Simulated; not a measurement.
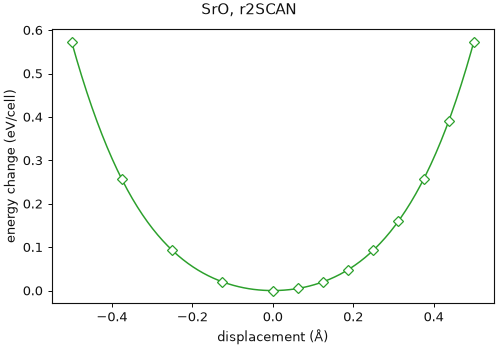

The plot gives the computed energy change against displacement for SrO, space group Fm-3m (No. 225).

The given structure:
```
CELL_PARAMETERS angstrom
0.00000 2.56980 2.56980
2.56980 0.00000 2.56980
2.56980 2.56980 0.00000
ATOMIC_POSITIONS crystal
Sr 0.00000 0.00000 0.00000
O 0.50000 0.50000 0.50000
```

Computed with an electronic-structure code: all atoms of one element of a crystal moved along a line, all else fixed, by plane-wave density functional theory with PAW datasets, free energies less that of the undisturbed cell, pressure positive in compression; scalar-relativistic. Level: r2SCAN, no spin polarisation.

wave cutoff 500 eV; k mesh 8×8×8; occupations Gaussian; smearing width 0.05 eV; k shift (0, 0, 0) (mesh steps); start as given; moved element Sr; direction (0, 0, −1) (Cartesian unit vector).

The points at displacement −0.375, −0.125, 0.25 and 0.5 follow from computed ones by symmetry.

From this curve and the settings, what does the calculation give for the force along the direction (sum over moved atoms), pressure and gap on the k mesh at the same points?

The force along the direction (sum over moved atoms) falls from 3.38 eV/Å at displacement −0.5000 Å to −3.38 eV/Å at 0.5000 Å, and changes sign near 0.00 Å. The pressure goes from 10.592 GPa at displacement −0.5000 Å to 10.592 GPa at 0.5000 Å, not monotonically, with a low of 1.133 GPa at 0.0000 Å. The gap on the k mesh stays open and runs from 3.771 eV at displacement −0.5000 Å to 3.771 eV at 0.5000 Å, with its largest value, 3.885 eV, at −0.2500 Å.

| displacement (Å) | force along the direction (sum over moved atoms) (eV/Å) | pressure (GPa) | gap on the k mesh (eV) |
| --- | --- | --- | --- |
| −0.5000 | 3.38 | 10.592 | 3.771 |
| −0.3750 | 1.82 | 5.858 | 3.843 |
| −0.2500 | 0.88 | 3.020 | 3.885 |
| −0.1250 | 0.34 | 1.569 | 3.833 |
| 0.0000 | 0.00 | 1.133 | 3.795 |
| 0.0625 | −0.16 | 1.240 | 3.805 |
| 0.1250 | −0.34 | 1.569 | 3.833 |
| 0.1875 | −0.57 | 2.148 | 3.878 |
| 0.2500 | −0.88 | 3.020 | 3.885 |
| 0.3125 | −1.29 | 4.236 | 3.874 |
| 0.3750 | −1.82 | 5.858 | 3.843 |
| 0.4375 | −2.50 | 7.952 | 3.813 |
| 0.5000 | −3.38 | 10.592 | 3.771 |

Limits of the calculation: reference crystal is not relaxed.

Time and hardware: 9 of the runs behind this (r2SCAN single point; inputs of 2 atoms) took 2 to 6.3 s of wall time each (median 4.6 s), on one thread of Arm Neoverse V2 or virtual AMD Turin (Zen 5). Launch command: `dft run input.yaml --threads 1 --pin off --max-ram 2560MiB --backend cpu --events-out ev --progress --plain --runs-dir out`. The hosts were shared, and the program was a development build.
